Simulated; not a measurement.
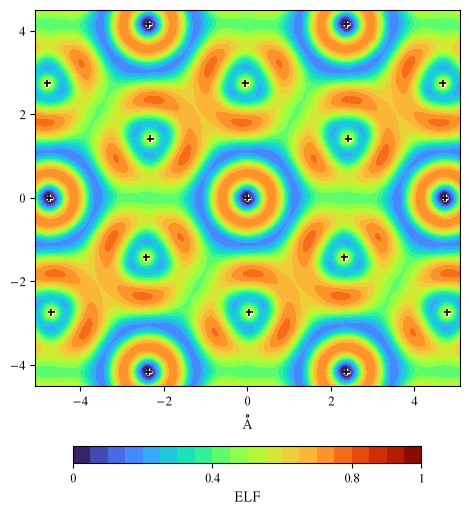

The ELF on a plane through atoms (crosses mark nuclei in the plane).

Theory: DFT PBE, scalar-relativistic, plane waves, PAW.

Candidates:
A. Si, a = 5.47 Å, b = 5.47 Å, c = 5.47 Å, α = 90.00°, β = 90.00°, γ = 90.00°. Space group Fd-3m; a cell that goes back to a database of computed crystals (as listed there, or changed since), not necessarily the ambient phase.
B. TaSi$_{2}$, a = 6.70 Å, b = 9.47 Å, c = 4.79 Å, α = 60.35°, β = 90.00°, γ = 90.00°. Space group C222; a cell that goes back to a database of computed crystals (as listed there, or changed since), not necessarily the ambient phase.
C. Si$_{2}$W, a = 3.23 Å, b = 3.23 Å, c = 7.87 Å, α = 90.00°, β = 90.00°, γ = 90.00°. Space group I4/mmm; a cell that goes back to a database of computed crystals (as listed there, or changed since), not necessarily the ambient phase.

### Which system is this?

Candidate B: TaSi$_{2}$ on the (100) plane of the calculation cell, which holds Ta and Si. Ta–Si (2.74 Å): the ELF peaks at about 0.75 in the valence shell of Si, 0.9 Å from its nucleus, and is about 0.40 at the midpoint. Ta–Si (2.80 Å): the ELF peaks at about 0.75 in the valence shell of Si, 0.9 Å from its nucleus, and is about 0.40 at the midpoint.

Timing: 3 timed runs behind this (PBE cell relaxation; inputs of 2 to 18 atoms) needed 2.1 to 36 s of wall time each, on 4 to 8 threads of various Arm Neoverse and Intel Xeon processors. Launch command of the longest: `dft run input.yaml --threads 8 --pin off --max-ram 28672MiB --backend cpu --events-out ev --progress --plain --runs-dir out`. The hosts were shared with other jobs. The program was a development build.
